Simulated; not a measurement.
SiC: field-gradient calculation (part 2 of 2)

SiC (P6₃mc, 12 atoms in the cell); DFT, PBEsol, plane waves, PAW, no spin polarisation; cutoff 420 eV, 9×9×2 k-mesh, Fermi–Dirac smearing of 0.02 eV. The structure derives from an entry of the Crystallography Open Database.

Geometry of the input (Å; fractional positions):
```
3.0950  0.0000  0.0000
-1.5475  2.6803  0.0000
0.0000  0.0000  15.1700
Si 0.0000  0.0000  0.1250
Si 0.0000  0.0000  0.6250
Si 0.3333  0.6667  0.2917
Si 0.6667  0.3333  0.7917
Si 0.3333  0.6667  0.9583
Si 0.6667  0.3333  0.4583
C  0.0000  0.0000  0.0000
C  0.0000  0.0000  0.5000
C  0.3333  0.6667  0.1667
C  0.6667  0.3333  0.6667
C  0.3333  0.6667  0.8333
C  0.6667  0.3333  0.3333
```

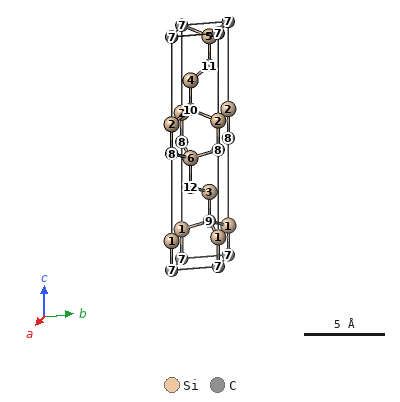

**Figure 1.** The structure (ball-and-stick view of the cell of the calculation, seen slightly off an axis; atoms are numbered from 1 in the order of the input).

File rho_z.tsv, continued
```
9.130093	2.489695e-1
9.270556	2.956365e-1
9.411019	3.647452e-1
9.551481	4.494985e-1
9.691944	5.340018e-1
9.832407	5.967578e-1
9.972870	6.196810e-1
10.113333	5.997456e-1
10.253796	5.488517e-1
10.394259	4.807668e-1
10.534722	4.059254e-1
10.675185	3.352864e-1
10.815648	2.785857e-1
10.956111	2.401792e-1
11.096574	2.189576e-1
11.237037	2.107813e-1
11.377500	2.120861e-1
11.517963	2.232453e-1
11.658426	2.492999e-1
11.798889	2.962687e-1
11.939352	3.656761e-1
12.079815	4.506408e-1
12.220278	5.351653e-1
12.360741	5.976711e-1
12.501204	6.201047e-1
12.641667	5.996315e-1
12.782130	5.483516e-1
12.922593	4.800947e-1
13.063056	4.052763e-1
13.203519	3.348120e-1
13.343981	2.783592e-1
13.484444	2.401918e-1
13.624907	2.191396e-1
13.765370	2.110258e-1
13.905833	2.122809e-1
14.046296	2.233128e-1
14.186759	2.492229e-1
14.327222	2.960909e-1
14.467685	3.654853e-1
14.608148	4.505460e-1
14.748611	5.352728e-1
14.889074	5.981112e-1
15.029537	6.209210e-1
```

File v_z.tsv
```
# z_ang	v_es[eV]	v_tot[eV]
# format = dft-planar-average/11
# xc	pbesol
# density_cutoff_ev	1680
# datasets	Si=:simpson_from_first_knot:soft:shift=-540422	C=:simpson_from_first_knot:soft:shift=-124771
# lattice	3.095000000	0.000000000	0.000000000
# lattice	-1.547500000	2.680348625	0.000000000
# lattice	0.000000000	0.000000000	15.170000000
# sites	12
# site	14	0.000000000	0.000000000	1.896250000
# site	14	0.000000000	0.000000000	9.481250000
# site	14	0.000000000	1.786899083	4.425089000
# site	14	1.547500000	0.893449542	12.010089000
# site	14	0.000000000	1.786899083	14.537411000
# site	14	1.547500000	0.893449542	6.952411000
# site	6	0.000000000	0.000000000	0.000000000
# site	6	0.000000000	0.000000000	7.585000000
# site	6	0.000000000	1.786899083	2.528839000
# site	6	1.547500000	0.893449542	10.113839000
# site	6	0.000000000	1.786899083	12.641161000
# site	6	1.547500000	0.893449542	5.056161000
0.000000	-3.152735e0	-1.605838e1
0.140463	-1.955380e-1	-1.260916e1
0.280926	3.061072e0	-8.752726e0
0.421389	6.223924e0	-4.905262e0
0.561852	8.792153e0	-1.666415e0
0.702315	1.014434e1	2.550272e-1
0.842778	1.031061e1	7.548602e-1
0.983241	9.631010e0	2.270993e-1
1.123704	8.077837e0	-1.314129e0
1.264167	5.594093e0	-4.002989e0
1.404630	2.664313e0	-7.450328e0
1.545093	-8.698352e-2	-1.104271e1
1.685556	-2.299804e0	-1.416627e1
1.826019	-3.841656e0	-1.651323e1
1.966481	-4.981859e0	-1.825665e1
2.106944	-5.850857e0	-1.944608e1
2.247407	-6.053470e0	-1.966598e1
2.387870	-5.238200e0	-1.857165e1
2.528333	-3.215388e0	-1.611321e1
2.668796	-2.431275e-1	-1.265344e1
2.809259	3.031046e0	-8.782578e0
2.949722	6.210542e0	-4.926350e0
3.090185	8.794524e0	-1.685982e0
3.230648	1.016041e1	2.321138e-1
3.371111	1.033651e1	7.675148e-1
3.511574	9.664460e0	2.706203e-1
3.652037	8.118869e0	-1.304591e0
3.792500	5.642019e0	-4.003182e0
3.932963	2.716726e0	-7.430942e0
4.073426	-3.245144e-2	-1.100966e1
4.213889	-2.245684e0	-1.412796e1
4.354352	-3.791559e0	-1.647748e1
4.494815	-4.940592e0	-1.822753e1
4.635278	-5.817897e0	-1.942401e1
4.775741	-6.025327e0	-1.964570e1
4.916204	-5.210858e0	-1.854953e1
5.056667	-3.183987e0	-1.608182e1
5.197130	-2.047703e-1	-1.261194e1
5.337593	3.074352e0	-8.733790e0
5.478056	6.254543e0	-4.877165e0
5.618519	8.834750e0	-1.641296e0
5.758981	1.019432e1	2.676430e-1
5.899444	1.036616e1	7.965182e-1
6.039907	9.690470e0	2.933208e-1
6.180370	8.138992e0	-1.288354e0
6.320833	5.656712e0	-3.992291e0
6.461296	2.730369e0	-7.421163e0
6.601759	-1.608073e-2	-1.099637e1
6.742222	-2.223573e0	-1.410755e1
6.882685	-3.761235e0	-1.644819e1
7.023148	-4.900195e0	-1.818890e1
7.163611	-5.769857e0	-1.937889e1
7.304074	-5.975036e0	-1.960070e1
7.444537	-5.165591e0	-1.851078e1
7.585000	-3.152735e0	-1.605838e1
7.725463	-1.955380e-1	-1.260916e1
7.865926	3.061072e0	-8.752726e0
8.006389	6.223924e0	-4.905262e0
8.146852	8.792153e0	-1.666415e0
8.287315	1.014434e1	2.550272e-1
8.427778	1.031061e1	7.548602e-1
8.568241	9.631010e0	2.270993e-1
8.708704	8.077837e0	-1.314129e0
8.849167	5.594093e0	-4.002989e0
8.989630	2.664313e0	-7.450328e0
9.130093	-8.698352e-2	-1.104271e1
9.270556	-2.299804e0	-1.416627e1
9.411019	-3.841656e0	-1.651323e1
9.551481	-4.981859e0	-1.825665e1
9.691944	-5.850857e0	-1.944608e1
9.832407	-6.053470e0	-1.966598e1
9.972870	-5.238200e0	-1.857165e1
10.113333	-3.215388e0	-1.611321e1
10.253796	-2.431275e-1	-1.265344e1
10.394259	3.031046e0	-8.782578e0
10.534722	6.210542e0	-4.926350e0
10.675185	8.794524e0	-1.685982e0
10.815648	1.016041e1	2.321138e-1
10.956111	1.033651e1	7.675148e-1
11.096574	9.664460e0	2.706203e-1
11.237037	8.118869e0	-1.304591e0
11.377500	5.642019e0	-4.003182e0
11.517963	2.716726e0	-7.430942e0
11.658426	-3.245144e-2	-1.100966e1
11.798889	-2.245684e0	-1.412796e1
11.939352	-3.791559e0	-1.647748e1
12.079815	-4.940592e0	-1.822753e1
12.220278	-5.817897e0	-1.942401e1
12.360741	-6.025327e0	-1.964570e1
12.501204	-5.210858e0	-1.854953e1
12.641667	-3.183987e0	-1.608182e1
12.782130	-2.047703e-1	-1.261194e1
12.922593	3.074352e0	-8.733790e0
13.063056	6.254543e0	-4.877165e0
13.203519	8.834750e0	-1.641296e0
13.343981	1.019432e1	2.676430e-1
13.484444	1.036616e1	7.965182e-1
13.624907	9.690470e0	2.933208e-1
13.765370	8.138992e0	-1.288354e0
13.905833	5.656712e0	-3.992291e0
14.046296	2.730369e0	-7.421163e0
14.186759	-1.608073e-2	-1.099637e1
14.327222	-2.223573e0	-1.410755e1
14.467685	-3.761235e0	-1.644819e1
14.608148	-4.900195e0	-1.818890e1
14.748611	-5.769857e0	-1.937889e1
14.889074	-5.975036e0	-1.960070e1
15.029537	-5.165591e0	-1.851078e1
```

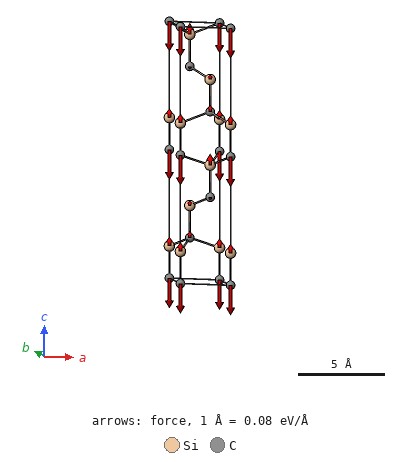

**Figure 2.** Forces on the atoms as red arrows (ball-and-stick view of the cell of the calculation, seen slightly off an axis). The largest act on C7, C8 (0.14 eV/Å); Si5, Si6 (0.06 eV/Å); Si1, Si2 (0.04 eV/Å). Atoms are counted from 1 in the order of the input and aren't labelled in the picture. The geometry is not a stationary point of this energy.

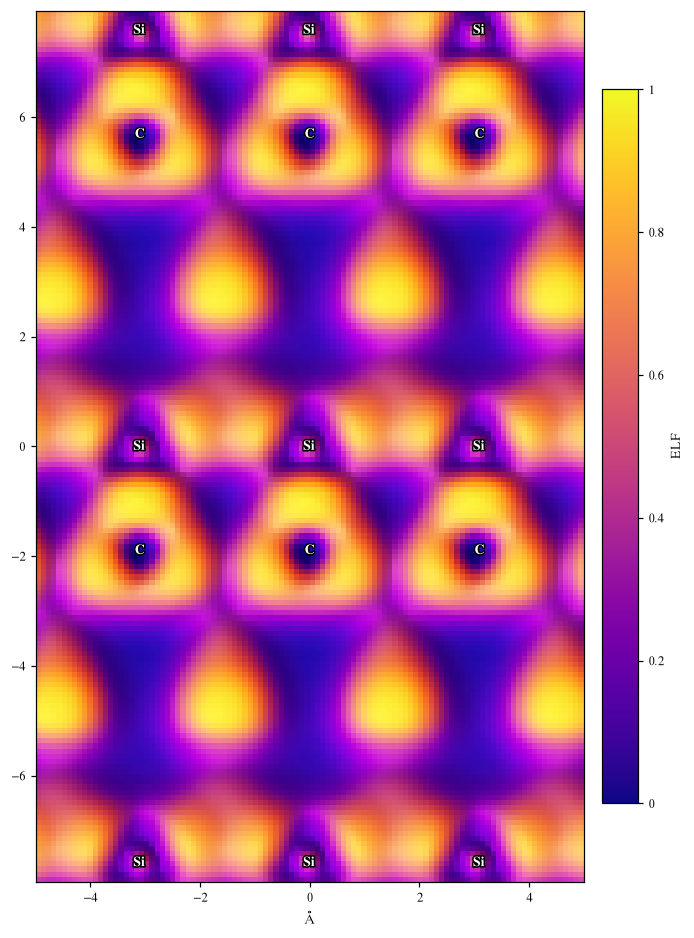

**Figure 3.** Electron localisation function on the (100) plane of the conventional cell. The plane passes through Si and C nuclei. Si–C (1.90 Å): the ELF peaks at about 0.95 between the atoms, which marks a shared electron pair. In a PAW calculation such maps are meaningful between the atoms, not at the nuclei.

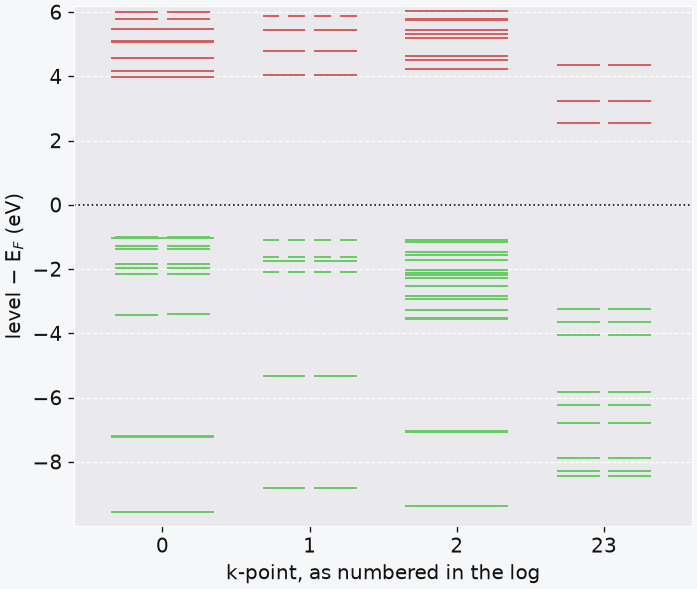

**Figure 4.** Kohn–Sham levels near the Fermi level (dotted) at the few k-points that the log prints; levels within 0.02 eV of each other stand side by side. Among these points the highest filled and lowest empty levels are 3.54 eV apart; the gap on the full mesh, 2.00 eV, has an edge at a point that isn't printed.

Key numbers

- outcome: converged
- space group (tolerance 0.01 Å): P6₃mc (186)
- electrons treated: 48
- free energy: −5212.2311 eV
- Fermi energy: 10.286 eV
- gap on the k-point mesh: 2.00 eV
- pressure: −3.15 GPa
- field gradient V_zz (10²¹ V/m²): Si −0.18, Si −0.18, Si 0.13, Si 0.13, Si 0.16, Si 0.16, C 0.16, C 0.16 (the first 8 of 12 sites)
- largest force (length of the vector): 0.144 eV/Å
- wall time: 19 s
- peak memory: 0.39 GiB

Remarks

Settings noted for this run: hamiltonian.xc = "pbesol".
